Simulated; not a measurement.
**Band-structure calculation, with input and output: Ni**

The run: band-structure calculation of Ni (Fm-3m, 1 atom in the cell). Method and program: DFT PBE, scalar-relativistic, plane waves, PAW, spin-polarised.

The structure derives from an entry of the Crystallography Open Database. Figures and captions count atoms from 1; the log counts them from 0 in places.

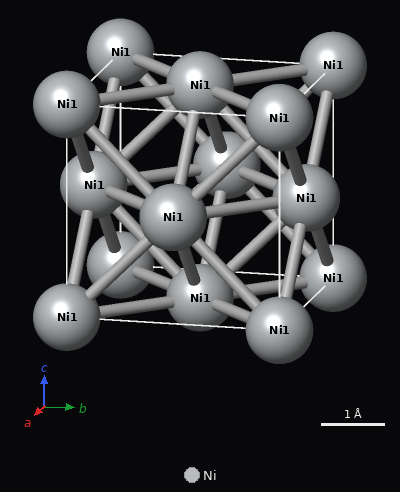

Figure 1. The input geometry (ball-and-stick view of the cell 4 times as large as that of the calculation, set on its symmetry axes, seen slightly off an axis; atoms are numbered from 1 in the order of the input).

### Input
```yaml
crystal:
  lattice:
    - [0.0, 1.759237908, 1.759237908]
    - [1.759237908, 0.0, 1.759237908]
    - [1.759237908, 1.759237908, 0.0]
  atoms:
    - { symbol: Ni, position: [0.0, 0.0, 0.0], spin: 0.75 }
basis:
  ecutwfc: 420
kpoints:
  mp_grid: { grid: [20, 20, 20] }
  band_path:
    path:
      - [[0.0, 0.0, 0.0], [0.5, 0.0, 0.5], [0.625, 0.25, 0.625]]
      - [[0.375, 0.375, 0.75], [0.0, 0.0, 0.0], [0.5, 0.5, 0.5], [0.5, 0.25, 0.75], [0.5, 0.0, 0.5]]
    npoints: 14
hamiltonian:
  xc: pbe
scf:
  occupations: { method: gaussian, width: 0.1 }
  n_extra_bands: 6
output:
  forces: true
  stress: true
  eigenvalues: true
  populations: true
  dos: { projected: true, de: 0.02, nscf_kmesh: { grid: [30, 30, 30] } }
  bader: true
  write_density: true
  write_potential: true
  elf: true
  volumetric_format: npy
magnetization:
  spin_polarized: true
checkpoint:
  read: start.run
  write: ck
  compress: false
  write_wavefunctions: false
  write_every: 100000
```

Hardware: 1 thread of Intel Xeon @ 2.90GHz (Ice Lake), 192 GiB of memory available, shared host.

Command:
```bash
dft run input.yaml --threads 1 --pin off --max-ram 2560MiB --backend cpu --events-out ev --progress --plain --runs-dir out
```

### Log
```
Warning: checkpoint.read: spin seed differs: saved 6d1d375a6180…, current 077a6aca1427…; the loaded state replaces the seed-built initial guess (but the starting_ns of a DFT+U solve that opens without the state's occupation matrices), so the run may converge into the producing seed's basin, or, where the symmetry group that follows from this deck's starting moments and starting_ns does not hold the saved magnetisation, lose that magnetisation at its first build. Where atoms have moved since the state was saved, this difference can also decide whether moments are moved with them. A self-consistent run of this deck without the state starts from its starting moments and, under a DFT+U term, its starting_ns
scf.n_extra_bands = 6 over 9 filled bands (N_el = 18.0): the run solves 15 bands
Engine: dft, x86_64-unknown-linux-gnu
Pseudopotentials: kind: paw
Pseudopotential: Ni, paw, valence charge 18, recommended cutoff 420 eV (normal), Ni.paw
Functional definition: PBE
  parameter kappa = 0.804
  parameter beta = 0.06672455060314922
  exchange = pbe_x(kappa = kappa, mu = beta*pi^2/3)
  correlation = pbe_c(beta = beta)
Crystal: 1 atoms, lattice volume = 10.889 Å³
Basis set: ecut = 420 eV, 181 PW (Γ), exchange–correlation on 36×36×36 points (8 copies of the dense FFT grid, shifted against one another)
Bands: 15, of which v1, the nominal top of the filled ones, is band 9 counted from 1 (8 counted from 0)
Symmetry: 48 space group operations
Space group: Fm-3m (ITA 225), of the structure as read, at distance tolerance 2.2e-5 Å
Magnetic group: BNS 225.116 (UNI 1618), of the structure as read, at distance tolerance 2.2e-5 Å
k-points: 256 of 8000
Non-local potential: Ni, projectors of the file, l = 0: 3, l = 1: 2, l = 2: 3, l = 3: 1
PAW form: soft (Blöchl's): semilocal exchange-correlation on the pseudo side does not see the compensation charge
PAW one-centre angular grid: Ni, 590 points (default); XC on 64 Gauss nodes
Initial density: read from a saved state, or passed on in memory by an earlier SCF of this step, an earlier step, the calling program or the single point that the run made first
Stability of the state it starts from, as read at its close in the collinear treatment: not read negative (Ritz values of 1 − χ₀K, real part plus size of imaginary part, from 0.36 to 0.52, by its mixing steps under the symmetry group of the SCF that read it); its run was given moments
Starting moments: Σ|m| = 0.75 μB on 1 of 1 site; this step starts from the density that it was given
Initial wavefunctions: pseudopotential atomic-orbital guess
Functional: x = pbe(κ = 0.804, μ = 0.2195149727645171), c = pbe(β = 0.06672455060314922)
iter 1 solved again at ethr=3.23e-7 eV; its pass at ethr=3.10e-3 eV (dr2=5.81e-5 eV) is discarded
SCF iter   1: F=—  HF=-5839.725617 eV  |F-HF|=—  |Δ(HF+E_count)|=         —  Δρ=3.53e-7 (↑3.53e-7 ↓2.41e-7)  dr2=1.09e-11  dr2_m=4.49e-13  M=0.638 μB ∫|m|=0.730 μB  β_m=0.30  ethr=3.23e-7  ⟨swp⟩=2.1  Hψ=54686  notcnv=0
eigensolver tolerance schedule: the retry pair's looser diagonalisation over-reported the residual by 5317032.37 of it (diagonalisation noise at an unbounded share of the residual, at the tolerance the schedule requests for it); recorded, not acted on — ethr = c·dr2/N_el stays at c = 1.0e-1
preconditioner: auto → none  [metal: Δε(μ)=0.003 eV  Ē_g=19.257 eV  σ=0.100 eV  W_gap=0.02  n_scr=0 (ndim 8)  ℏωp=35.6 eV  f_vac=0.000  D(μ)=1.71/eV (n_scr^D=26)]
SCF iter   2: F=-5839.725617 eV  HF=-5839.725617 eV  |F-HF|=5.09e-11  |Δ(HF+E_count)|=   7.17e-9  Δρ=4.64e-7 (↑4.10e-7 ↓4.64e-7)  dr2=3.94e-11  dr2_m=1.41e-13  M=0.638 μB ∫|m|=0.730 μB  ethr=1.00e-12  ⟨swp⟩=8.5  Hψ=45052  notcnv=0
SCF 1 converged in 2 iterations: F = -5839.725617 eV  dr2 = 3.94e-11
  greatest PAW one-centre occupation: 1.001 electrons in one spin orbital (limit 2), on the Ni atom at site 0 (counted from 0), in its partial waves of l = 1
NSCF: frozen V_eff on 86 k-points
NSCF: frozen V_eff on 752 k-points
SCF converged after 2 iterations
Magnetization: 0.6382 μB (9.3191 up, 8.6809 down)
Absolute magnetization: 0.7311 μB (∫|ρ↑−ρ↓|, with the PAW one-centre terms)
Spin contamination: 0.0072 ħ² per cell (⟨S²⟩ above its minimum at these occupations)
Per-site moments (μB) at R_I (Å): [(0.677486535541607, 1.0262744699354696)]
Free energy (F): -5839.725617 eV
Harris-Foulkes:  -5839.725617 eV  (|F-HF|=5.09e-11)
Internal energy: -5839.717091 eV  (E = F + TS)
E sigma→0 (E₀):  -5839.721354 eV
Entropy (-TS):   -0.008526 eV (-8.526 meV/atom)
Fermi energy:    18.170266 eV
--- Per-component energies (eV) ---
  E_band       = -284.668222
  E_kinetic    = 282.074052
  E_local      = -3438.355505  (includes V_loc(G=0)·N_el)
  E_nonlocal   = 635.505297
  E_hartree    = 1435.210474
  E_xc         = -84.796576
  E_vxc        = -109.344817  (∫ρ·V_xc dr)
  E_paw        = -1629.600853  (= ΣΔE_a)
  E_vpaw       = -524.968302  (= ΣTr[D̂ρ^β])
  E_aug_tail   = 0.000586  (compensation charges beyond the density's cutoff)
  E_ewald      = -3039.754566
  E_smearing   = -0.008526  (= −TS)
  E_closure    = 0.000000  (closes the sum)
  Σ components = -5839.725617   (vs F -5839.725617, Δ=0.00e0)
--- Forces (eV/Å), atoms counted from 1 ---
  atom   1  Ni     0.00000000    -0.00000000    -0.00000000
  max |Σ_I F_I| component: 7.89e-30 eV/Å
--- Stress (GPa, compression-positive) ---
        0.006796       0.000000      -0.000000
       -0.000000       0.006796       0.000000
       -0.000000       0.000000       0.006796
  P = ⅓ Tr σ = 0.0068 GPa (0.068 kbar)
--- Band table (eV; the first three rows and the last of 512) ---
  k-point 0 ↑: bands = ["-85.5166", "-45.7739", "-45.7739", "-45.7739", "9.0445", "15.6969", "15.6969", "15.6969", "16.8890", "16.8890", "41.6469", "45.6106", "45.6106", "45.6106", "48.1039"]
  k-point 1 ↑: bands = ["-85.5157", "-45.7793", "-45.7747", "-45.7747", "9.1425", "15.6712", "15.7191", "15.7191", "16.8793", "16.8793", "41.3505", "44.2035", "45.3296", "45.3296", "48.4930"]
  k-point 2 ↑: bands = ["-85.5134", "-45.7949", "-45.7769", "-45.7769", "9.4330", "15.6001", "15.7795", "15.7795", "16.8568", "16.8568", "39.9186", "42.9622", "44.7798", "44.7798", "49.3192"]
  k-point 255 ↓: bands = ["-84.6184", "-45.0890", "-45.0890", "-45.0260", "14.7433", "15.6695", "15.6695", "17.3954", "18.5691", "26.0027", "26.0027", "28.2275", "29.2800", "48.2672", "48.2672"]
--- Löwdin populations: 1 site ---
  site symbol       q [e]    m [muB]
     0     Ni     17.7788     0.6689
  spilling = 0.012287 (of n_electrons = 18.000000)
--- Bader charges: 1 site ---
  site symbol  charge [e]  shift [e]    m [muB]
     0     Ni      0.0000     0.0000     0.6382
  estimated error of the sums over rays = 1.6e-7 e
```

### File bader_charges.tsv
```
# site	symbol	x_ang	y_ang	z_ang	partial_charge_e	electrons	volume_ang3	relative_density_drop	shared_charge_e	partial_wave_shift_e	spin_moment_mub
# quadrature_error_electrons = 1.6e-7
0	Ni	0.0000	0.0000	0.0000	0.00000	28.00000	10.89	-	0.00000	0.00000	0.63817
```

### File populations.tsv
```
# site	symbol	l	j	q_up	q_dn
# orbitals = lowdin
# n_electrons = 18.000000
# spilling = 0.012287
0	Ni	0_3S	-	0.998001	0.998073
0	Ni	0_4S	-	0.471774	0.484711
0	Ni	1_3P	-	2.999088	2.999061
0	Ni	2_3D	-	4.755003	4.073117
```

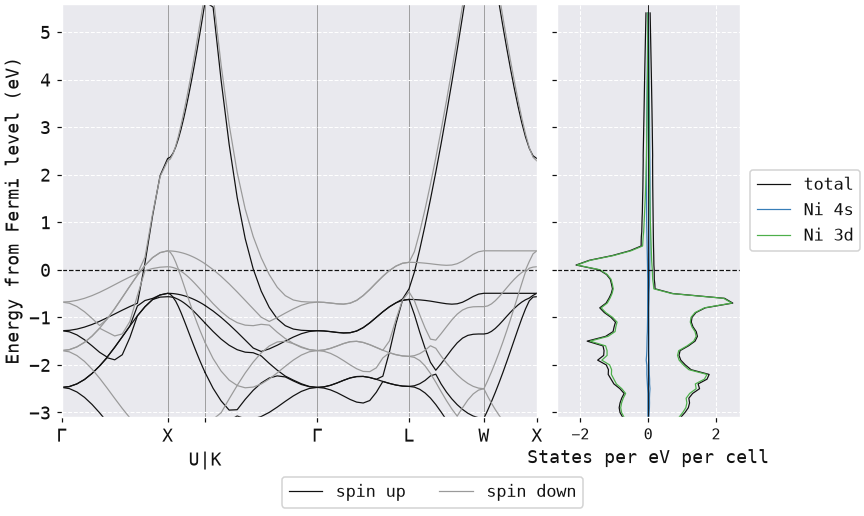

Figure 2. Band structure along Γ–X–U|K–Γ–L–W–X and density of states (projected on Löwdin-orthogonalised atomic shells), with energies from the Fermi level. Bands cross the Fermi level: a metal at this level of theory.

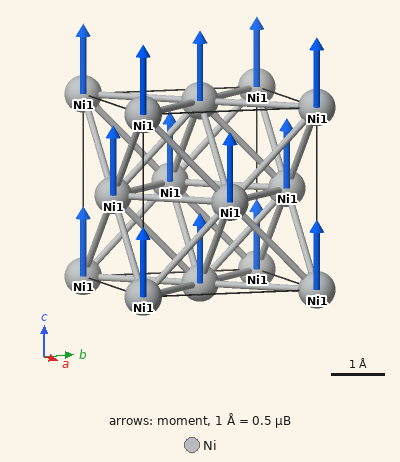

Figure 3. Magnetic moments of the sites as blue arrows (ball-and-stick view of the cell 4 times as large as that of the calculation, set on its symmetry axes, seen slightly off an axis; atoms are numbered from 1 in the order of the input); small moments hardly show. The run is collinear, so the axis drawn is arbitrary. Site moments: Ni1 (0.68 μB). They are counted near the atoms and needn't add up to the moment of the cell.

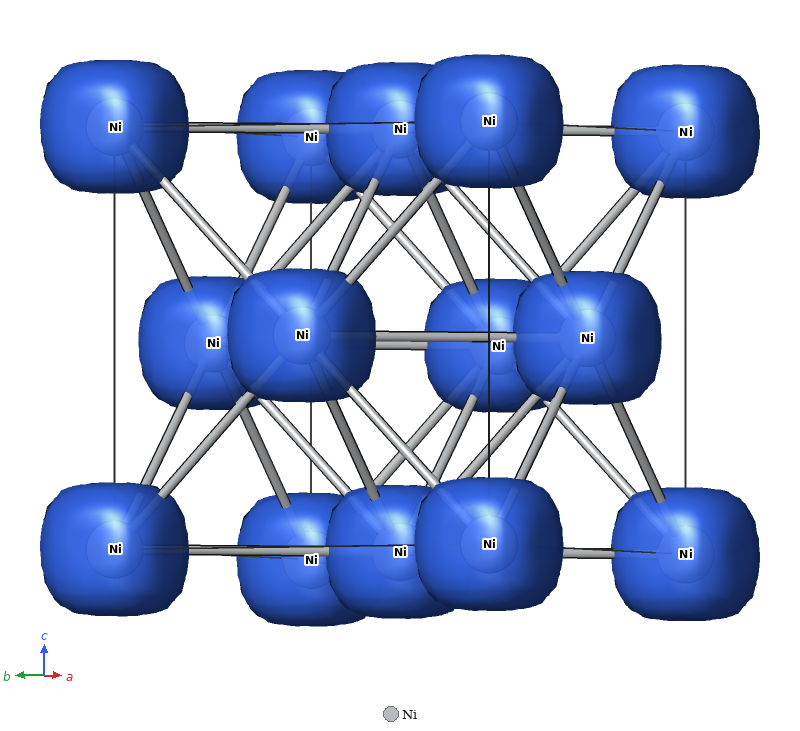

Figure 4. Isosurfaces of the magnetisation density (up minus down) at +0.15 (blue) and −0.15 e/Å³ (red), seen at an oblique angle. Sticks mark near contacts. The outline is the cell set on symmetry axes. The cell of the calculation (1 atoms) carries 0.6 μB net. Only one sign reaches the isovalue. The fields are those of the smooth PAW valence density.

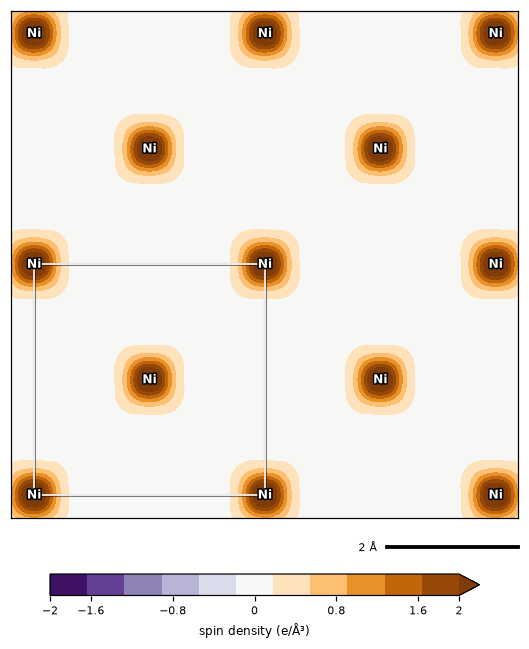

Figure 5. Magnetisation density (up minus down) on the (100) plane of the conventional cell. Atoms in the plane: Ni. The cell of the calculation (1 atoms) carries 0.6 μB net.

### Key numbers

| quantity | value |
| --- | --- |
| outcome | converged |
| space group (tolerance 0.01 Å) | Fm-3m (225) |
| electrons treated | 18 |
| free energy | −5839.7256 eV |
| Fermi energy | 18.170 eV |
| gap on the k-point mesh | none (metallic) |
| net moment of the cell | 0.64 μB |
| integrated absolute moment | 0.73 μB |
| pressure | 0.01 GPa |
| largest force (length of the vector) | under 0.001 eV/Å |
| wall time | 22 s |
| peak memory | 0.41 GiB |

### Notes

The program warns: no lower state was ruled out.
